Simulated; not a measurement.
# Calculations on HfO$_{2}$

**1. Vibrations**

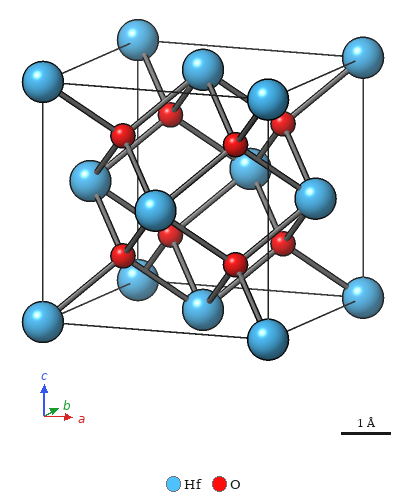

Lattice vibrations of solid HfO2 relaxed at 4 GPa, space group Fm-3m (No. 225), at the zone centre. A ball-and-stick model of the conventional cell (4 times the calculation's cell), seen slightly off an axis. Lengths and directions refer to the drawn axes.

The calculation used DFT PBE, scalar-relativistic, plane waves, PAW. Settings: plane-wave cutoff 420 eV; k-point mesh 8 × 8 × 8; occupations fixed; target pressure 4 GPa; no spin polarisation.

Frequencies are those without the non-analytic (LO–TO) term.

Give the spectrum at this point.

The calculation's cell holds 3 atoms, so there are 6 optical modes, in 2 levels. The optical modes span T₁u + T₂g. No level is unstable.

```csv
level,symmetry,frequency (cm⁻¹),activity
1,T₁u,232,infrared-active
2,T₂g,576,Raman-active
```

The displacement patterns (one member of each degenerate set):

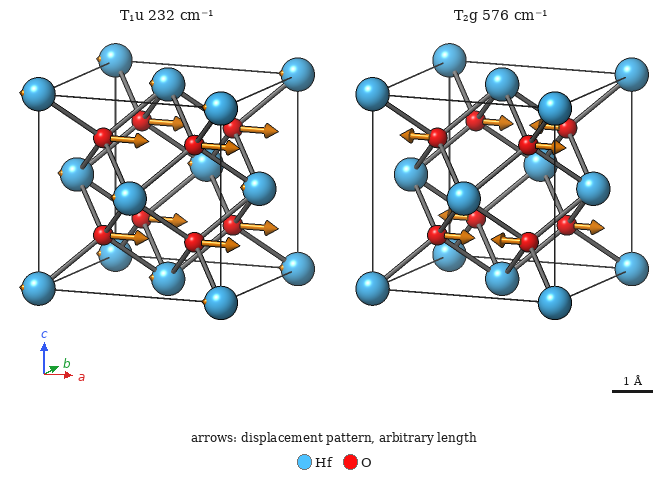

**2. One mode**

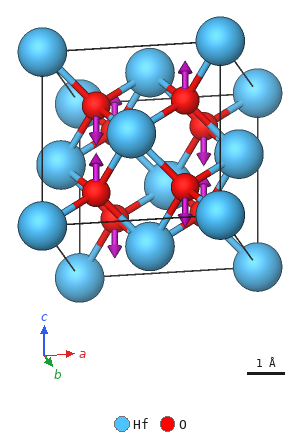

One vibrational mode of solid HfO₂ relaxed at 25 GPa at the zone centre. The purple arrows give the relative displacements of the atoms. A ball-and-stick model of the conventional cell (4 times the calculation's cell), seen from a free direction. Lengths and directions refer to the drawn axes.

These are results of DFT PBE, scalar-relativistic, plane waves, PAW, not measurements. Settings: plane-wave cutoff 420 eV; k-point mesh 8 × 8 × 8; occupations fixed; target pressure 25 GPa; no spin polarisation.

Frequencies are those without the non-analytic (LO–TO) term.

### What mode is this, and where does it lie in the spectrum?

This is the T₂g mode (triply degenerate; one member of the set is drawn) at 19.1 THz, the highest optical level, Raman-active by symmetry. The Hf atoms stay at rest; atoms of one kind move against one another, with no net shift of their sublattice.

**3. One mode**

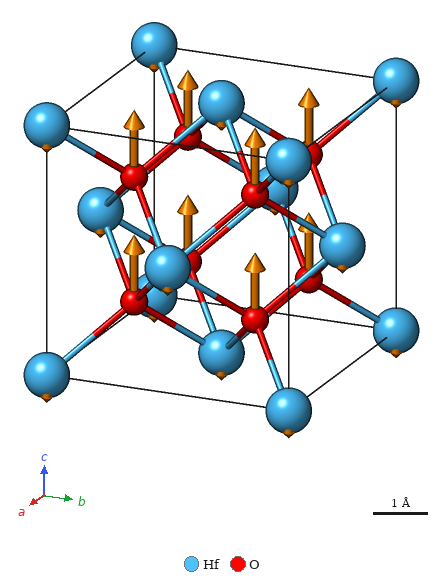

One vibrational mode of solid HfO2 relaxed at 9 GPa at the zone centre. The orange arrows give the relative displacements of the atoms. The picture is a ball-and-stick view of the conventional cell (4 times the calculation's cell), seen from a free direction. Lengths and directions refer to the drawn axes.

These are results of an electronic-structure code, DFT PBEsol, scalar-relativistic, plane waves, PAW, not measurements.

The input:
```yaml
crystal:
  lattice:
    - [0.0, 2.4952904583, 2.4952904583]
    - [2.4952904583, 0.0, 2.4952904583]
    - [2.4952904583, 2.4952904583, 0.0]
  atoms:
    - { symbol: Hf, position: [0.0, 0.0, 0.0] }
    - { symbol: O, position: [0.25, 0.25, 0.25] }
    - { symbol: O, position: [0.75, 0.75, 0.75] }
basis:
  ecutwfc: 420
kpoints:
  mp_grid: { grid: [8, 8, 8] }
hamiltonian:
  xc: pbesol
scf:
  occupations: { method: fixed }
output:
  eigenvalues: true
phonons:
  method: dfpt
  dielectric: true
  rigid_motions: translations
  eigenvectors: true
```

Launched with:
```bash
dft run input.yaml --threads 1 --pin off --max-ram 3072MiB --backend cpu --events-out ev --progress --plain --runs-dir out
```

Frequencies are those without the non-analytic (LO–TO) term.

**What mode is this, and where does it lie in the spectrum?**

This is the T₁u mode (triply degenerate; one member of the set is drawn) at 8.04 THz, the lowest optical level, infrared-active by symmetry. The O sublattice moves against the Hf sublattice, along c; the kinetic energy is shared as O 85 %, Hf 15 %. Its infrared intensity is 79 (D/Å)²/amu for the set. The value is the transverse one; the longitudinal partner lies at 640 cm⁻¹.

**4. Softest mode**

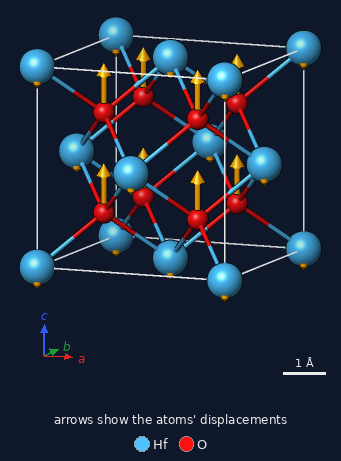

The lowest optical mode of solid HfO2 relaxed at 50 GPa, space group Fm-3m (No. 225), at the zone centre. The orange arrows give the relative displacements of the atoms. A ball-and-stick model of the conventional cell (4 times the calculation's cell), seen slightly off an axis. Lengths and directions refer to the drawn axes.

Level of theory: DFT PBE, scalar-relativistic, plane waves, PAW.

Input file:
```yaml
crystal:
  lattice:
    - [0.0, 2.4254772489, 2.4254772489]
    - [2.4254772489, 0.0, 2.4254772489]
    - [2.4254772489, 2.4254772489, 0.0]
  atoms:
    - { symbol: Hf, position: [0.0, 0.0, 0.0] }
    - { symbol: O, position: [0.25, 0.25, 0.25] }
    - { symbol: O, position: [0.75, 0.75, 0.75] }
basis:
  ecutwfc: 420
kpoints:
  mp_grid: { grid: [8, 8, 8] }
hamiltonian:
  xc: pbe
scf:
  occupations: { method: fixed }
output:
  eigenvalues: true
phonons:
  method: dfpt
  dielectric: true
  rigid_motions: translations
  eigenvectors: true
```

Run as
```bash
dft run input.yaml --threads 1 --pin off --max-ram 3072MiB --backend cpu --events-out ev --progress --plain --runs-dir out
```

Frequencies are those without the non-analytic (LO–TO) term.

Q: Is the structure stable against all modes at this point?

A: Yes: this softest mode has a real frequency, and so have all others here. That speaks for this wave vector alone: the rest of the zone isn't judged here. This is the T₁u mode (triply degenerate; one member of the set is drawn) at 44.7 meV, the lowest optical level, infrared-active by symmetry. The O sublattice moves against the Hf sublattice, along c; the kinetic energy is shared as O 85 %, Hf 15 %. Its infrared intensity is 81 (D/Å)²/amu for the set. The value is the transverse one; the longitudinal partner lies at 714 cm⁻¹.

Wall-clock times: PBEsol phonon run, 35 s; PBE phonon run (3 runs), 38 to 44 s each. They ran on one thread of Arm Neoverse V1 or Arm Neoverse V2. This isn't a like-for-like benchmark. The hosts were shared, so the times are rough. The program was a development build.
